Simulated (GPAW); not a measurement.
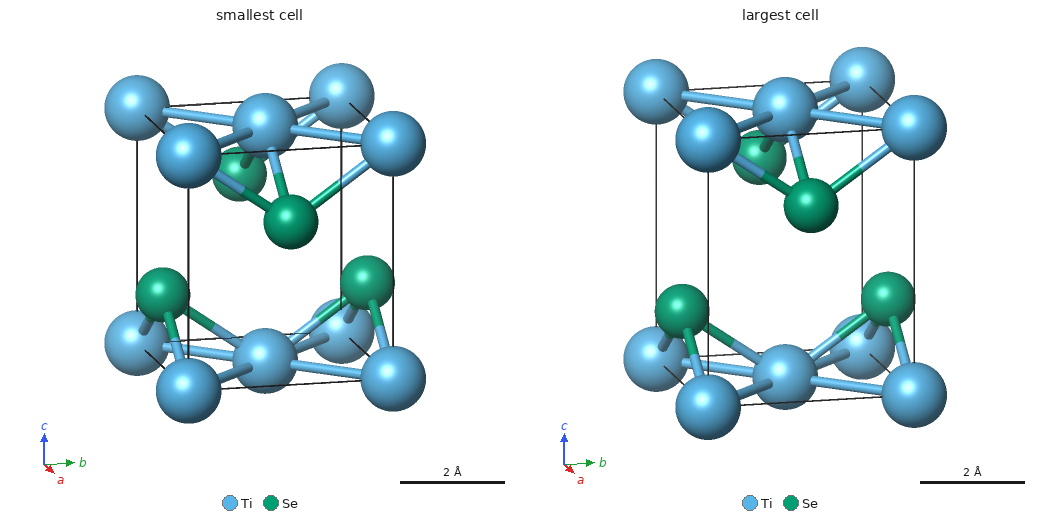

TiSe, space group P4/nmm (No. 129), relaxed (cell and atoms, zero pressure) with five choices of dispersion term on top of PBEsol; the smallest and the largest of the relaxed conventional cells are drawn to one scale (sticks follow a distance rule). The start was a structure listed in the Materials Project. It needn't be the stable form of this composition.

Alike in all runs: GPAW 26.7.0; functional PBEsol; potentials PAW data sets generated in the run's folder for this functional; cutoff 600 eV; k mesh 5 × 5 × 4 on the run's cell of 4 atoms; occupations fermi-dirac, width 0.05 eV; no spin polarisation; no spin-orbit coupling. All runs are metallic.

| level | volume (Å³/atom) | a (Å) | c (Å) |
| --- | --- | --- | --- |
| none | 22.52 | 4.114 | 5.321 |
| D3(BJ)-ATM | ? | ? | ? |
| D4 | 21.09 | 4.108 | 4.997 |
| D3(BJ) | 19.52 | 4.085 | 4.680 |
| D3 | 21.12 | 4.098 | 5.030 |

Q: What does D3(BJ)-ATM give?

A: Volume 19.81 Å³/atom; a 4.086 Å; c 4.746 Å. That is between D3(BJ) and D4 in volume.

Q: Order the levels by the relaxed volume, smallest first.

A: D3(BJ) (19.52 Å³/atom), D3(BJ)-ATM (19.81 Å³/atom), D4 (21.09 Å³/atom), D3 (21.12 Å³/atom), none (22.52 Å³/atom). Rows within a few tenths of a per cent can't be told apart.

Caveat: the grids may change between steps; the relaxed volumes lie -25 to -14 % from the starting cell; pairwise dispersion terms can overbind metals strongly.

Run times: 5 timed runs behind this (inputs of 4 atoms) needed 2.6 to 3.4 min of wall time each (median 3 min), on one thread of AMD EPYC 9R45 (Zen 5). For example: PBEsol+D3 cell relaxation, 2.6 min; PBEsol+D4 cell relaxation, 3 min; PBEsol+D3(BJ) cell relaxation, 3.1 min; PBEsol cell relaxation, 3.4 min. This isn't a like-for-like benchmark. The hosts were shared with other jobs.
